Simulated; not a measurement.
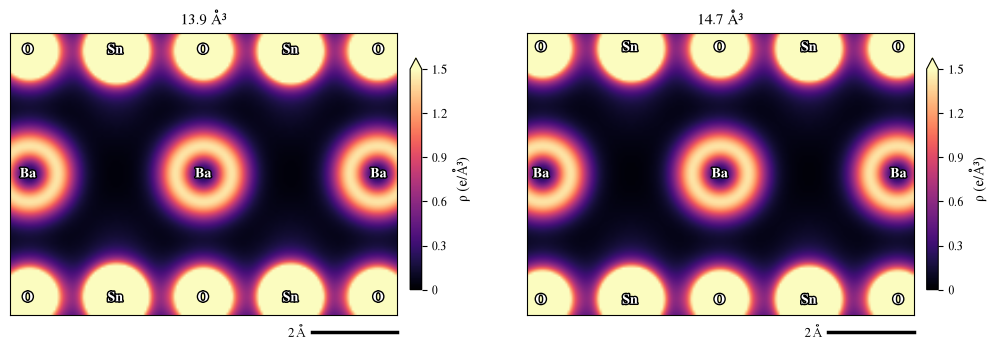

BaSnO₃. The valence charge density (pseudo) of cells scaled evenly to different volumes (given per atom above each panel), on the (11̄0) plane of each (indices in the axes of the cell below), at one length scale and on one colour scale.

Level of theory: the program Kohn-Sham DFT of a periodic cell, BLYP with D3(BJ), built-in PAW.

Core electrons are frozen (PAW), and the valence fields are smoothed inside the atomic spheres.

The largest cell:

```yaml
crystal:
  lattice:
    - [4.18908, 0.00000, 0.00000]
    - [0.00000, 4.18908, 0.00000]
    - [0.00000, 0.00000, 4.18908]
  atoms:
    - { symbol: Ba, position: [0.50000, 0.50000, 0.50000] }
    - { symbol: Sn, position: [0.00000, 0.00000, 0.00000] }
    - { symbol: O, position: [0.00000, 0.00000, 0.50000] }
    - { symbol: O, position: [0.00000, 0.50000, 0.00000] }
    - { symbol: O, position: [0.50000, 0.00000, 0.00000] }
```

| volume (Å³/atom) | Sn–O contact in the plane (Å) | ρ at its midpoint (e/Å³) | pressure (GPa) | gap on the mesh (eV) | 
| --- | --- | --- | --- | --- |
| 13.87 | 2.054 | 0.652 | 6.2 | 1.13 | 
| 14.15 | 2.068 | ? | ? | ? | 
| 14.70 | 2.095 | 0.599 | −2.3 | 0.41 | 

Estimate the missing row, and compare with the calculation.

Over the known rows ln ρ falls by 2.07 per Å of Sn–O distance (the line through the two), which gives 0.633 e/Å³ at 2.068 Å; the calculation gives 0.633 e/Å³. For the pressure, a straight line in volume between the neighbouring rows gives 3.3 GPa; the calculation gives 3.0, lower because pressure rises ever faster on compression. For the gap on the mesh, a straight line in volume between the neighbouring rows gives 0.89 eV; the calculation gives 0.88.

Time and hardware: 3 timed runs behind this (BLYP+D3(BJ) single point; inputs of 5 atoms) took 1.6 to 1.7 s of wall time each, on 2 threads of Arm Neoverse V2. Launch command: `dft run input.yaml --threads 2 --pin off --max-ram 5120MiB --backend cpu --events-out ev --progress --plain --runs-dir out`. The hosts were shared, and the program was a development build.
